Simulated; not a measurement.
# Calculations on CdCu$_{2}$GeSe$_{4}$

Part 1: Relaxation

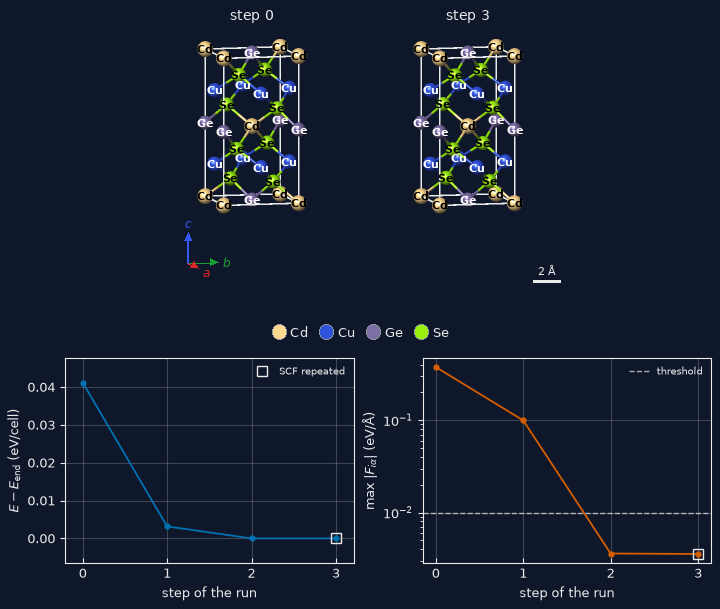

First and last geometry of a relaxation of crystalline CdCu$_{2}$GeSe$_{4}$ (set up in I-42m), with the history of the run. The picture is a ball-and-stick view of the conventional cell (2 times the calculation's cell), seen slightly off an axis. Lengths and directions refer to the drawn axes.

Case: the database's cell, atoms relaxed.

All numbers below come from DFT PBEsol, scalar-relativistic, plane waves, PAW. (plane-wave cutoff 420 eV; k-point mesh 10 × 10 × 10; occupations gaussian; smearing width 0.1 eV; no spin polarisation; atoms relaxed in a fixed cell; force threshold 0.01 eV/Å; at most 40 steps)

Read the history and describe the run.

It converged. The largest moves, 0.044 Å, are those of Se atoms. Cu and Ge and Cd stay in place. The cell stays as it was. Among the contacts that change: Ge–Se 2.380 → 2.422 Å, Cu–Se 2.410 → 2.390 Å. The space group stays I-42m (No. 121). After 2 accepted moves (3 points after the start) the energy has fallen by 41.1 meV per cell of the calculation. The largest force component goes from 0.38 to 0.0036 eV/Å. 1 step only repeated the SCF at the same geometry.

Part 2: Relaxation

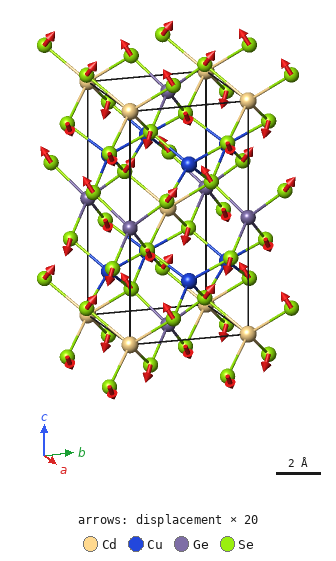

This is a relaxation of a crystal of CdCu2GeSe4 (set up in I-42m). The starting structure is drawn; red arrows show the displacements (the part carried along by the change of the cell is left out), magnified 20 times.

A ball-and-stick model of the conventional cell (2 times the calculation's cell), seen slightly off an axis. Lengths and directions refer to the drawn axes.

Computed with DFT PBEsol, scalar-relativistic, plane waves, PAW.

The input:
```yaml
crystal:
  lattice:
    - [-2.8741, 2.8741, 5.52665]
    - [2.8741, -2.8741, 5.52665]
    - [2.8741, 2.8741, -5.52665]
  atoms:
    - { symbol: Cd, position: [0.0, 0.0, 0.0] }
    - { symbol: Cu, position: [0.25, 0.75, 0.5] }
    - { symbol: Cu, position: [0.75, 0.25, 0.5] }
    - { symbol: Ge, position: [0.5, 0.5, 0.0] }
    - { symbol: Se, position: [0.4042, 0.4042, 0.541] }
    - { symbol: Se, position: [0.5958, 0.1368, 0.0] }
    - { symbol: Se, position: [0.8632, 0.8632, 0.459] }
    - { symbol: Se, position: [0.1368, 0.5958, 0.0] }
basis:
  ecutwfc: 420
kpoints:
  mp_grid: { grid: [10, 10, 10] }
hamiltonian:
  xc: pbesol
scf:
  occupations: { method: gaussian, width: 0.1 }
output:
  forces: true
  stress: true
  eigenvalues: true
relax:
  adjacent_minimum: "off"
  f_tol: 0.005
  max_steps: 80
  cell: { stress_tol: 0.05 }
```

Command:
```bash
dft run input.yaml --threads 2 --pin off --max-ram 5120MiB --backend cpu --events-out ev --progress --plain --runs-dir out
```

**Atoms of which element are displaced furthest, and by how much?**

Selenium: up to 0.045 Å, against 0.000 Å for copper.

**What happened in the run?**

The largest moves relative to the cell, 0.045 Å, are those of Se5, Se6, Se7 and Se8. Se5 goes along [−1 −1 1]. Cu and Cd and Ge stay in place. The volume changes by −0.9 %, with a = b 5.748 → 5.730 Å (−0.3 %), c 11.053 → 11.023 Å (−0.3 %). Near-neighbour distances that change, for instance: Ge4–Se5 2.380 → 2.417 Å, Cu2–Se5 2.410 → 2.382 Å, Cd1–Se5 2.649 → 2.640 Å. The space group stays I-42m (No. 121). Over 3 accepted moves (4 points after the start) the energy falls by 5.5 meV per atom. The largest force component goes from 0.38 to 0.002 eV/Å. The pressure goes from −0.33 to 0.01 GPa. At 1 point the geometry stayed and the basis and grid were re-selected for the new cell (energy shift of less than 0.05 meV per atom at most each time).

Part 3: A change

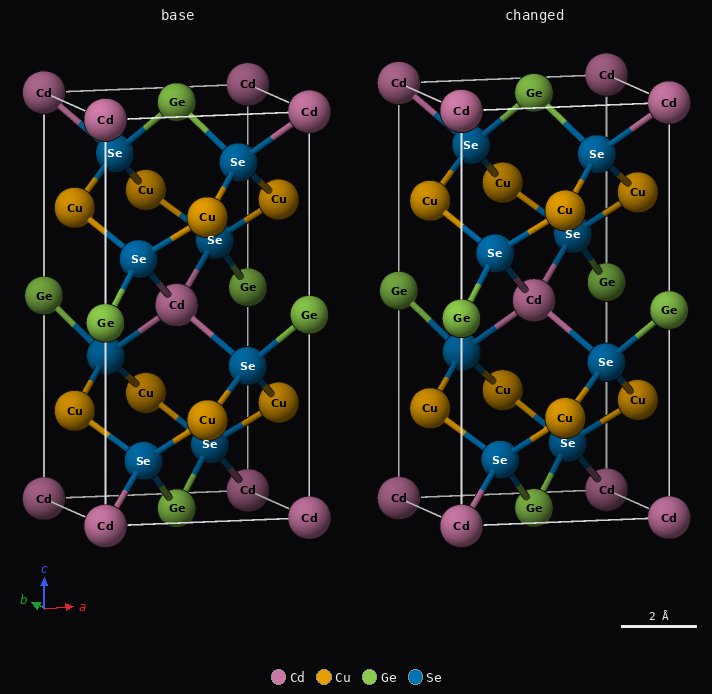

Left: a crystal of CdCu$_{2}$GeSe$_{4}$ (set up in I-42m). Right: the same structure after one change, at the same scale. A ball-and-stick model of the conventional cell (2 times the calculation's cell), seen slightly off an axis. Lengths and directions refer to the drawn axes.

The calculation used an electronic-structure code, DFT PBEsol, scalar-relativistic, plane waves, PAW. Set-up: plane-wave cutoff 420 eV; k-point mesh 10 × 10 × 10; occupations gaussian; smearing width 0.1 eV; no spin polarisation.

### What was changed?

The volume is changed by +6.0 %. The cell's shape and the atoms are relaxed at that volume.

### What does the change do?

It costs 15.0 meV per atom. Pressure: 0.0 GPa before, −3.4 GPa after. The volume changes by +6.0 %, with a = b 5.730 → 5.836 Å (+1.8 %), c 11.023 → 11.266 Å (+2.2 %). The largest moves relative to the cell, 0.005 Å, are those of Se atoms. Cu and Cd and Ge stay in place. Among the bonded contacts that change: Cd–Se 2.640 → 2.692 Å, Cu–Se 2.382 → 2.431 Å, Ge–Se 2.417 → 2.459 Å. The space group stays I-42m (No. 121).

Wall-clock times with 8 atoms in the input: PBEsol relaxation, 2.3 min on 2 threads of Intel Xeon 6975P-C (Granite Rapids); PBEsol fixed-volume relaxation, 2.6 min on 2 threads of Intel Xeon 6975P-C (Granite Rapids); PBEsol cell relaxation, 7.7 min on 2 threads of Intel Xeon Platinum 8259CL (Skylake/Cascade Lake). This isn't a like-for-like benchmark. The hosts were shared, and the program was a development build.
